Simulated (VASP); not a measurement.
# Optical-spectrum calculation of TiS2 (part 1 of 3)

The run: optical-spectrum calculation of TiS2 (3 atoms in the cell). Method and program: Kohn-Sham DFT of a periodic cell, PBE, VASP PAW PBE potentials, recommended, no spin polarisation (VASP 6.6.1).

The structure derives from an entry of the Crystallography Open Database.

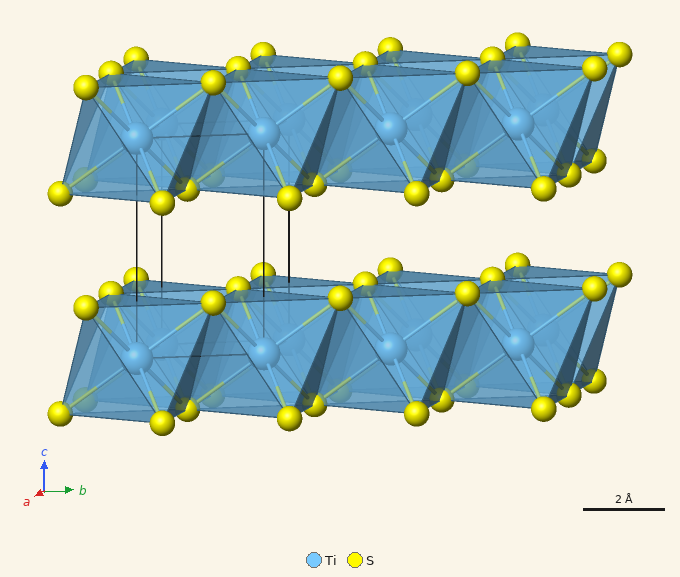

**Figure 1.** The input geometry (polyhedral view of the cell of the calculation, repeated 1 × 3 × 1, seen slightly off an axis; polyhedra are completed across the faces of the cell).

### Summary

```tsv
quantity	value
outcome	converged
space group (tolerance 0.01 Å)	P-3m1 (164)
electrons treated	24
free energy	−19.8753 eV
Fermi energy of the self-consistent step	6.140 eV
gap on the k-point mesh	none (metallic)
pressure	3.78 GPa
largest force (length of the vector)	0.023 eV/Å
hardware	4 threads of Intel Xeon (Granite Rapids), 64 GiB of memory available, shared host
wall time	90 s (CPU time 6 min)
peak memory	1.1 GiB
```

### INCAR
```
PREC     = Accurate       # precision mode
ENCUT    = 520            # plane-wave cutoff, eV
EDIFF    = 1E-6           # SCF threshold, eV
ISMEAR   = 0              # smearing method
SIGMA    = 0.05           # smearing width, eV
LREAL    = False          # projectors in reciprocal space
LASPH    = True           # aspherical terms in the spheres
NELM     = 80             # most SCF steps
ALGO     = Normal         # electronic algorithm
ISIF     = 2              # what is computed and relaxed
LWAVE    = False          # write WAVECAR
LCHARG   = False          # write CHGCAR
GGA      = PE             # functional
LOPTICS  = True           # frequency-dependent dielectric function
NBANDS   = 44             # bands
NEDOS    = 3000           # points of the DOS
CSHIFT   = 0.05         
WPLASMAI = 0            
KPAR     = 4
```

### KPOINTS
```
regular mesh
0
Gamma
  18 18 10
```

### POSCAR
```
TiS2                                    
1.0
    3.3584554850      0.0000000000      0.0000000000
   -1.6792277425      2.9085077675      0.0000000000
    0.0000000000      0.0000000000      5.5230876397
  Ti              S             
     1     2
Direct
     0.0000000000000000    0.0000000000000000    0.0000000000000000
     0.3333333332999970    0.6666666667000030    0.2587672940129977
     0.6666666667000030    0.3333333332999970    0.7412327059870023
```

Command:
```bash
cat potpaw_PBE.64/Ti_sv/POTCAR potpaw_PBE.64/S/POTCAR > POTCAR
mpirun -np 4 vasp_std > vasp.out
```

### OSZICAR
```
N       E                     dE             d eps       ncg     rms          rms(c)
DAV:   1     0.205497903222E+03    0.20550E+03   -0.92675E+03 29064   0.553E+02
DAV:   2    -0.411329230729E+01   -0.20961E+03   -0.19288E+03 31384   0.179E+02
DAV:   3    -0.229357548909E+02   -0.18822E+02   -0.18309E+02 34112   0.547E+01
DAV:   4    -0.234651832615E+02   -0.52943E+00   -0.52751E+00 34112   0.868E+00
DAV:   5    -0.234733672744E+02   -0.81840E-02   -0.81827E-02 34712   0.106E+00    0.150E+01
DAV:   6    -0.210060511107E+02    0.24673E+01   -0.17963E+01 34700   0.190E+01    0.108E+01
DAV:   7    -0.201634190270E+02    0.84263E+00   -0.13918E+01 34640   0.117E+01    0.630E+00
DAV:   8    -0.199974561508E+02    0.16596E+00   -0.28429E+00 34208   0.619E+00    0.336E+00
DAV:   9    -0.199135224252E+02    0.83934E-01   -0.15979E+00 33856   0.439E+00    0.147E+00
DAV:  10    -0.198748356622E+02    0.38687E-01   -0.18424E-01 35152   0.151E+00    0.173E-01
DAV:  11    -0.198752775629E+02   -0.44190E-03   -0.39197E-03 34436   0.236E-01    0.144E-01
DAV:  12    -0.198752428036E+02    0.34759E-04   -0.70639E-04 33556   0.721E-02    0.371E-02
DAV:  13    -0.198752606264E+02   -0.17823E-04   -0.31689E-05 33504   0.258E-02    0.199E-02
DAV:  14    -0.198752656391E+02   -0.50126E-05   -0.56173E-05 33412   0.339E-02    0.254E-02
DAV:  15    -0.198752608801E+02    0.47590E-05   -0.36154E-05 34432   0.231E-02    0.642E-03
DAV:  16    -0.198752607354E+02    0.14467E-06   -0.38326E-07 23704   0.253E-03
   1 F= -.19875261E+02 E0= -.19875048E+02  d E =-.424763E-03
 imaginary and real dielectric function
```

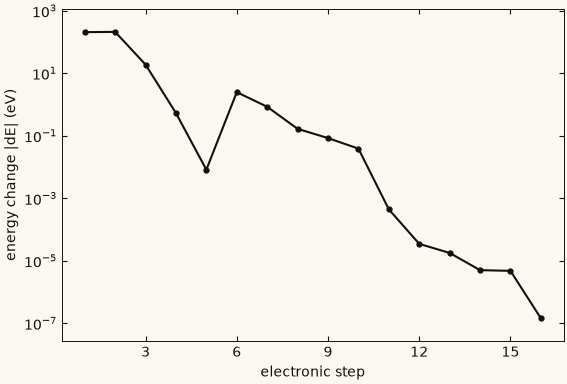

**Figure 2.** Convergence of the self-consistent field: energy change |dE| against the electronic step. It takes 16 electronic steps. The density is held fixed in the first few steps, and dE rises again when its update begins.

### Parts of OUTCAR
```
PREC = Accurate
   ENCUT = 520
   EDIFF = 1E-6
   ISMEAR = 0
   LREAL = False
   LASPH = True
   NELM = 80
   ISIF = 2
   GGA = PE

 ion  position               nearest neighbor table
   1  0.000  0.000  0.000-   2 2.41   3 2.41   3 2.41   2 2.41   3 2.41   2 2.41
   2  0.333  0.667  0.259-   1 2.41   1 2.41   1 2.41
   3  0.667  0.333  0.741-   1 2.41   1 2.41   1 2.41

  LATTYP: Found a hexagonal cell.
 ALAT       =     3.3584554850
 C/A-ratio  =     1.6445320369

  Lattice vectors:

 A1 = (   3.3584554850,   0.0000000000,   0.0000000000)
 A2 = (  -1.6792277425,   2.9085077675,   0.0000000000)
 A3 = (   0.0000000000,   0.0000000000,   5.5230876397)

Analysis of symmetry for initial positions (statically):
=====================================================================
 Subroutine PRICEL returns:
 Original cell was already a primitive cell.

 Routine SETGRP: Setting up the symmetry group for a
 hexagonal supercell.

 Subroutine GETGRP returns: Found 12 space group operations
 (whereof 12 operations were pure point group operations)
 out of a pool of 24 trial point group operations.

The static configuration has the point symmetry D_3d.

Analysis of symmetry for dynamics (positions and initial velocities):
=====================================================================
 Subroutine PRICEL returns:
 Original cell was already a primitive cell.

 Routine SETGRP: Setting up the symmetry group for a
 hexagonal supercell.

 Subroutine GETGRP returns: Found 12 space group operations
 (whereof 12 operations were pure point group operations)
 out of a pool of 24 trial point group operations.

The dynamic configuration has the point symmetry D_3d.

 Subroutine INISYM returns: Found 12 space group operations
 (whereof 12 operations are pure point group operations),
 and found     1 'primitive' translations

----------------------------------------------------------------------------------------

                                     Primitive cell

  volume of cell :      53.9500

  direct lattice vectors                    reciprocal lattice vectors
     3.358455485  0.000000000  0.000000000     0.297755919  0.171909460  0.000000000
    -1.679227742  2.908507768  0.000000000     0.000000000  0.343818920  0.000000000
     0.000000000  0.000000000  5.523087640     0.000000000  0.000000000  0.181058145

  length of vectors
     3.358455485  3.358455485  5.523087640     0.343818920  0.343818920  0.181058145

  position of ions in fractional coordinates (direct lattice)
     0.000000000  0.000000000  0.000000000
     0.333333333  0.666666667  0.258767294
     0.666666667  0.333333333  0.741232706

  ion indices of the primitive-cell ions
   primitive index   ion index
                 1           1
                 2           2
                 3           3

----------------------------------------------------------------------------------------

 KPOINTS: regular mesh

Automatic generation of k-mesh.
 Grid dimensions read from file:
 generate k-points for:   18   18   10

 Generating k-lattice:

  Cartesian coordinates                     Fractional coordinates (reciprocal lattice)
     0.016541996  0.009550526  0.000000000     0.055555556  0.000000000  0.000000000
     0.000000000  0.019101051  0.000000000     0.000000000  0.055555556  0.000000000
     0.000000000  0.000000000  0.018105814     0.000000000  0.000000000  0.100000000

  Length of vectors
     0.019101051  0.019101051  0.018105814

  Shift w.r.t. Gamma in fractional coordinates (k-lattice)
     0.000000000  0.000000000  0.000000000

 Subroutine IBZKPT returns following result:
 ===========================================

 Found    330 irreducible k-points:

 Following reciprocal coordinates:
            Coordinates               Weight
  0.000000  0.000000  0.000000      1.000000
  0.055556  0.000000  0.000000      6.000000
  0.111111  0.000000  0.000000      6.000000
  0.166667  0.000000  0.000000      6.000000
  0.222222  0.000000  0.000000      6.000000
  0.277778  0.000000  0.000000      6.000000
  0.333333  0.000000  0.000000      6.000000
  0.388889  0.000000  0.000000      6.000000
  0.444444  0.000000  0.000000      6.000000
  0.500000  0.000000  0.000000      3.000000
  0.055556  0.055556  0.000000      6.000000
  0.111111  0.055556  0.000000     12.000000
  0.166667  0.055556  0.000000     12.000000
  0.222222  0.055556  0.000000     12.000000
  0.277778  0.055556  0.000000     12.000000
  0.333333  0.055556  0.000000     12.000000
  0.388889  0.055556  0.000000     12.000000
  0.444444  0.055556  0.000000     12.000000
  0.111111  0.111111  0.000000      6.000000
  0.166667  0.111111  0.000000     12.000000
  0.222222  0.111111  0.000000     12.000000
  0.277778  0.111111  0.000000     12.000000
  0.333333  0.111111  0.000000     12.000000
  0.388889  0.111111  0.000000     12.000000
 [... further k-points ...]
   k-points           NKPTS =    330   k-points in BZ     NKDIM =    330   number of bands    NBANDS=     44
   number of dos      NEDOS =   3000   number of ions     NIONS =      3
   total plane-waves  NPLWV =  32928
   dimension x,y,z NGX =    28 NGY =   28 NGZ =   42
   dimension x,y,z NGXF=    56 NGYF=   56 NGZF=   84
   ions per type =               1   2
   NGX,Y,Z   is equivalent  to a cutoff of  13.86, 13.86, 12.64 a.u.
   NGXF,Y,Z  is equivalent  to a cutoff of  27.72, 27.72, 25.28 a.u.
 SYSTEM =  unknown system
   PREC   = accura    normal or accurate (medium, high low for compatibility)
   ISTART =      0    job   : 0-new  1-cont  2-samecut
   ICHARG =      2    charge: 1-file 2-atom 10-const
   ISPIN  =      1    spin polarized calculation?
   LNONCOLLINEAR =      F non collinear calculations
   LSORBIT =      F    spin-orbit coupling
   LASPH  =      T    aspherical Exc in radial PAW
   ENCUT  =  520.0 eV  38.22 Ry    6.18 a.u.   6.24  6.24 10.27*2*pi/ulx,y,z
   NELM   =     80;   NELMIN=  2; NELMDL= -5     # of ELM steps
   EDIFF  = 0.1E-05   stopping-criterion for ELM
   LREAL  =      F    real-space projection
   EDIFFG = 0.1E-04   stopping-criterion for IOM
   NSW    =      0    number of steps for IOM
   IBRION =     -1    ionic relax: 0-MD 1-quasi-New 2-CG
   NFREE  =      0    steps in history (QN), initial steepest desc. (CG)
   ISIF   =      2    stress and relaxation
   ISYM   =      2    0-nonsym 1-usesym 2-fastsym
   POTIM  = 0.5000    time-step for ionic-motion
   TEBEG  =    0.0;   TEEND  =   0.0 temperature during run
   PSTRESS=    0.0 pullay stress
   NELECT =      24.0000    total number of electrons
   NUPDOWN=      -1.0000    fix difference up-down
   EMIN   =  10.00;   EMAX   =-10.00  energy-range for DOS
   EFERMI =   0.00;   METHOD = LEGACY
   ISMEAR =     0;   SIGMA  =   0.05  broadening in eV -4-tet -1-fermi 0-gaus
   EFERMI_NEDOS =   21; number of points for ismear=-14 and -15
   IALGO  =     38    algorithm
   IMIX   =      4    mixing-type and parameters
     AMIX     =   0.40;   BMIX     =  1.00
     AMIX_MAG =   1.60;   BMIX_MAG =  1.00
  volume/ion in A,a.u.               =      17.98       121.36
  Fermi-wavevector in a.u.,A,eV,Ry     =   1.249726  2.361639 21.249770  1.561814
  Thomas-Fermi vector in A             =   2.383753
   LORBIT       =      0    0 simple, 1 ext, 2 COOP (PROOUT), +10 PAW based schemes
   GGA     = PE    functional components
   LHFCALC =     F    Hartree Fock is set to
   AEXX    =    0.0000 exact exchange contribution
   IVDW    =     0    specifies the selected vdW correction
   LEPSILON=     F    determine dielectric tensor
   LRPA    =     F    only Hartree local field effects (RPA)
 non-spin polarized calculation
 Gauss-broadening in eV      SIGMA  =   0.05
  energy-cutoff  :      520.00
  volume of cell :       53.95
 maximum number of plane-waves:      1484
 NGX is ok and might be reduce to    28
   NGX = 13   NGY = 13   NGZ = 21

 number of electron      23.9999997 magnetization

 Free energy of the ion-electron system (eV)
  ---------------------------------------------------
  ext. energy  EPLUGINS =         0.00000000
  ---------------------------------------------------
  free energy    TOTEN  =       -19.87526074 eV

  energy without entropy =      -19.87483597  energy(sigma->0) =      -19.87504835

 E-fermi :   6.1401     XC(G=0): -10.4416     alpha+bet :-12.7942

 val. band max:        6.1196195061   @ k =   0.0000   0.3889   0.4000
 cond. band min:       6.1470735631   @ k =   0.0000   0.4444   0.3000
 fundamental gap:      0.0274540570
 Fermi energy:         6.1400930712

 k-point     1 :       0.0000    0.0000    0.0000
  band No.  band energies     occupation
      1     -51.3974      2.00000
      2     -27.6324      2.00000
      3     -27.5802      2.00000
      4     -27.5802      2.00000
      5      -7.8747      2.00000
      6      -5.9708      2.00000
      7       0.4620      2.00000
      8       3.3811      2.00000
      9       3.3811      2.00000
     10       6.3187      0.00000
     11       6.3253      0.00000
     12       6.3253      0.00000
     13       6.6965      0.00000
     14       6.6965      0.00000
     15       7.0264      0.00000
     16       9.6229      0.00000
     17       9.6229      0.00000
     18      12.2350      0.00000
     19      13.4606      0.00000
     20      15.8612      0.00000
     21      15.8612      0.00000
     22      17.9447      0.00000
     23      18.9648      0.00000
     24      18.9648      0.00000

 k-point     2 :       0.0556    0.0000    0.0000
  band No.  band energies     occupation
      1     -51.3970      2.00000
      2     -27.6315      2.00000
      3     -27.5848      2.00000
      4     -27.5812      2.00000
      5      -7.8356      2.00000
      6      -5.9626      2.00000
      7       0.5101      2.00000
      8       3.3078      2.00000
      9       3.3947      2.00000
     10       5.9119      2.00000
     11       6.0674      1.96009
     12       6.3040      0.00000
     13       6.8196      0.00000
     14       6.9359      0.00000
     15       7.1202      0.00000
     16       9.5470      0.00000
     17       9.6111      0.00000
     18      12.4817      0.00000
     19      13.6307      0.00000
     20      15.7659      0.00000
     21      16.0024      0.00000
     22      17.9652      0.00000
     23      18.6295      0.00000
     24      19.0154      0.00000

 k-point     3 :       0.1111    0.0000    0.0000
  band No.  band energies     occupation
      1     -51.3957      2.00000
      2     -27.6288      2.00000
      3     -27.5982      2.00000
      4     -27.5842      2.00000
      5      -7.7203      2.00000
      6      -5.9393      2.00000
      7       0.6523      2.00000
      8       3.1159      2.00000
      9       3.4320      2.00000
     10       5.1905      2.00000
     11       5.6959      2.00000
     12       6.2100      0.04816
     13       6.8081      0.00000
     14       7.2469      0.00000
     15       7.3338      0.00000
     16       9.4493      0.00000
     17       9.5950      0.00000
     18      13.0500      0.00000
     19      14.0782      0.00000
     20      15.5722      0.00000
     21      16.4060      0.00000
     22      17.8762      0.00000
     23      18.1064      0.00000
     24      18.1565      0.00000

 k-point     4 :       0.1667    0.0000    0.0000
  band No.  band energies     occupation
      1     -51.3937      2.00000
      2     -27.6249      2.00000
      3     -27.6184      2.00000
      4     -27.5889      2.00000
      5      -7.5350      2.00000
      6      -5.9043      2.00000
      7       0.8821      2.00000
      8       2.8615      2.00000
      9       3.4834      2.00000
     10       4.3702      2.00000
     11       5.3463      2.00000
     12       5.9569      2.00000
     13       6.7329      0.00000
     14       7.4849      0.00000
     15       7.5378      0.00000
     16       9.4860      0.00000
     17       9.6155      0.00000
     18      13.6020      0.00000
     19      14.6073      0.00000
     20      15.5283      0.00000
     21      16.8666      0.00000
     22      17.0018      0.00000
     23      17.4244      0.00000
     24      18.2699      0.00000

 k-point     5 :       0.2222    0.0000    0.0000
  band No.  band energies     occupation
      1     -51.3913      2.00000
      2     -27.6436      2.00000
      3     -27.6195      2.00000
      4     -27.5945      2.00000
      5      -7.2906      2.00000
      6      -5.8633      2.00000
      7       1.1875      2.00000
      8       2.5820      2.00000
      9       3.5340      2.00000
     10       3.5577      2.00000
     11       5.0474      2.00000
     12       5.5449      2.00000
     13       6.6392      0.00000
     14       7.6306      0.00000
     15       7.7304      0.00000
     16       9.6548      0.00000
     17       9.6966      0.00000
     18      13.8029      0.00000
     19      14.8626      0.00000
     20      15.8485      0.00000
     21      15.9414      0.00000
     22      17.1001      0.00000
     23      17.3064      0.00000
     24      18.1683      0.00000

 [... the levels of 18 k-points are left out ...]

 k-point    24 :       0.3889    0.1111    0.0000
  band No.  band energies     occupation
      1     -51.3826      2.00000
      2     -27.7223      2.00000
      3     -27.6248      2.00000
      4     -27.6014      2.00000
      5      -6.0954      2.00000
      6      -5.8235      2.00000
      7       0.9583      2.00000
      8       2.2608      2.00000
      9       2.8801      2.00000
     10       3.3027      2.00000
     11       3.8352      2.00000
     12       3.8741      2.00000
     13       6.8293      0.00000
     14       7.8128      0.00000
     15       8.1979      0.00000
     16       9.6170      0.00000
     17       9.9811      0.00000
     18      13.6302      0.00000
     19      13.8869      0.00000
     20      14.3939      0.00000
     21      15.9436      0.00000
     22      17.0841      0.00000
     23      17.9193      0.00000
     24      18.5658      0.00000

 [... further k-points ...]

 [bands above 24 left out]

------------------------ aborting loop because EDIFF is reached ----------------------------------------
```
